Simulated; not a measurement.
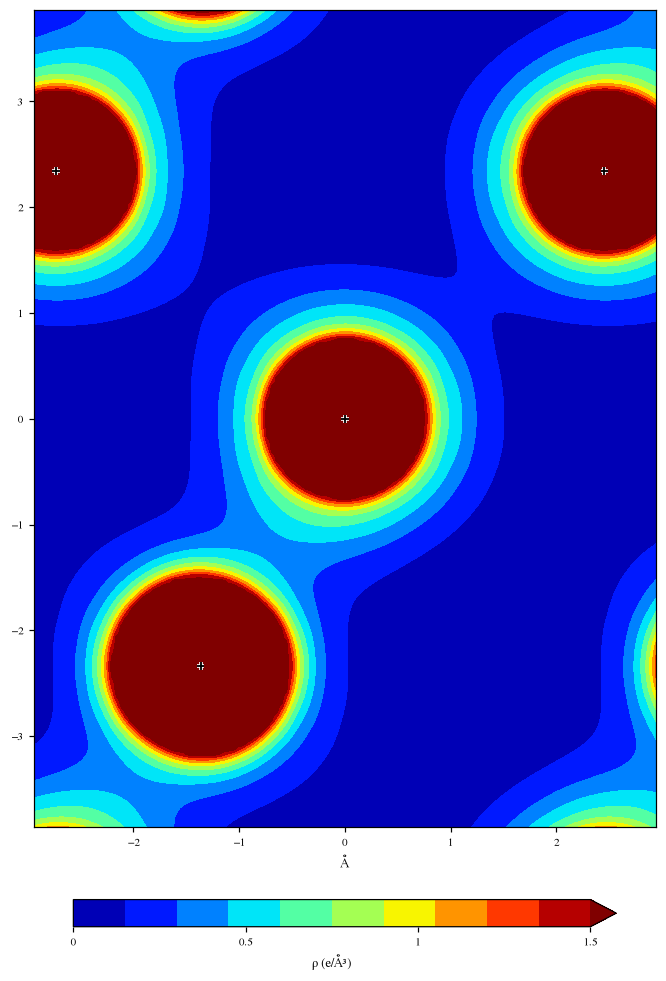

The valence charge density (pseudo) on a plane through atoms (crosses mark nuclei in the plane).

These are results of DFT, r2SCAN, plane waves, PAW, not measurements.

Candidates:
A. Te$_{2}$Pd, a = 4.05 Å, b = 4.05 Å, c = 5.18 Å, α = 90.00°, β = 90.00°, γ = 120.00°. Space group P-3m1; started from the measured structure prototype, which need not be the ambient phase.
B. MgCl$_{2}$, a = 3.36 Å, b = 3.36 Å, c = 18.78 Å, α = 90.00°, β = 90.00°, γ = 120.00°. Space group R3m; started from the 3R (MoS2) bulk prototype, which need not be the ambient phase; changed on purpose from its base cell (epitaxial xy strain -4.2%); computed pressure about 5 GPa in this cell.
C. MgO, a = 4.20 Å, b = 4.20 Å, c = 4.20 Å, α = 90.00°, β = 90.00°, γ = 90.00°. Space group Fm-3m; started from the measured structure prototype, which need not be the ambient phase.

### Which candidate gave the map?

Candidate A: Te$_{2}$Pd on the (110) plane of the conventional cell, which holds Te and Pd. Te–Pd (2.71 Å): ρ at the midpoint is about 0.42 e/Å³.

Wall-clock times: r2SCAN relaxation (2 atoms), 4.7 s on 2 threads; r2SCAN single point (2 runs, 3 atoms), 5.9 to 19 s each on 2 to 4 threads. They ran on Arm Neoverse V1. This isn't a like-for-like benchmark. The hosts were shared, so the times are rough. The program was a development build.
